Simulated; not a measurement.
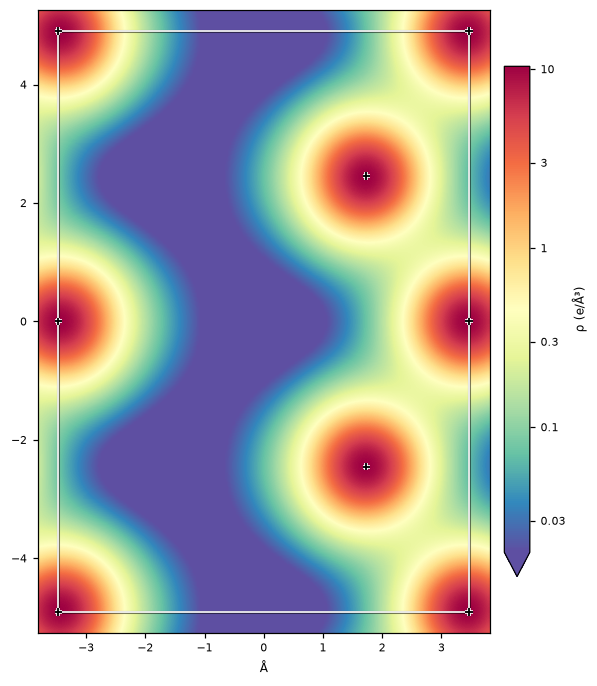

The valence pseudo-density on a plane through atoms (crosses mark nuclei in the plane).

The calculation used DFT, PBE, PAW with the program's default frozen-core files, scalar-relativistic.

Candidates:
A. Pb, a = 6.93 Å, b = 6.93 Å, c = 6.93 Å, α = 90.00°, β = 90.00°, γ = 90.00°. Space group Fd-3m; a cell that goes back to a database of computed crystals (as listed there, or changed since), not necessarily the ambient phase.
B. Se, a = 4.22 Å, b = 4.22 Å, c = 4.95 Å, α = 90.00°, β = 90.00°, γ = 120.00°. Space group P3₂21; changed on purpose from its base cell (equal xx and yy strain of -3 %, PAW files); not relaxed (largest force 1.8 eV/Å); computed pressure about 9 GPa in this cell.
C. Bi$_{2}$Te$_{3}$, a = 4.40 Å, b = 4.40 Å, c = 29.74 Å, α = 90.00°, β = 90.00°, γ = 120.00°. Space group R3m; not relaxed (largest force 1.2 eV/Å); computed pressure about 2 GPa in this cell.

**Which candidate gave the map?**

Candidate A: Pb on the (101) plane of the conventional cell, which holds Pb. Pb–Pb (3.00 Å): ρ at the midpoint is about 0.28 e/Å³.

Timing: 3 timed runs behind this (inputs of 2 to 5 atoms) needed 5.2 to 40 s of wall time each, on 1 to 2 threads of Arm Neoverse V1 or Arm Neoverse V2. Launch command of the longest: `dft run input.yaml --threads 2 --pin off --max-ram 6144MiB --backend cpu --events-out ev --progress --plain --runs-dir out`. The hosts were shared, and the program was a development build.
